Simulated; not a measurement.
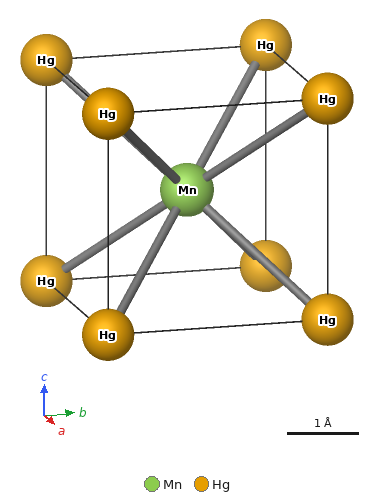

Lattice vibrations of solid MnHg, space group Pm-3m (No. 221), at the zone centre. Style: ball-and-stick. Shown: the cell of the calculation, slightly off an axis.

Computed with DFT PBEsol, scalar-relativistic, plane waves, PAW. Settings: plane-wave cutoff 420 eV; k-point mesh 12 × 12 × 12; occupations gaussian; smearing width 0.2 eV; collinear spin.

The frequencies depend somewhat on the k-mesh and the smearing.

### List the optical modes.

The calculation's cell holds 2 atoms, so there are 3 optical modes, in 1 level. The optical modes span T₁u. No level is unstable.

```csv
level,symmetry,frequency (cm⁻¹),activity
1,T₁u,158,infrared-active
```

The crystal is a metal, so free carriers screen the infrared response.

The modes drawn as arrows (one member of each degenerate set):

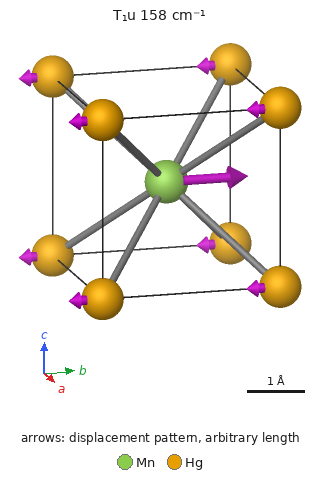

Time and hardware: a run of the PBEsol phonon calculation behind this took 3.8 min of wall time on one thread of Arm Neoverse V1, with a peak memory of 1.4 GiB. The host was shared, so the time is rough. The program was a development build.
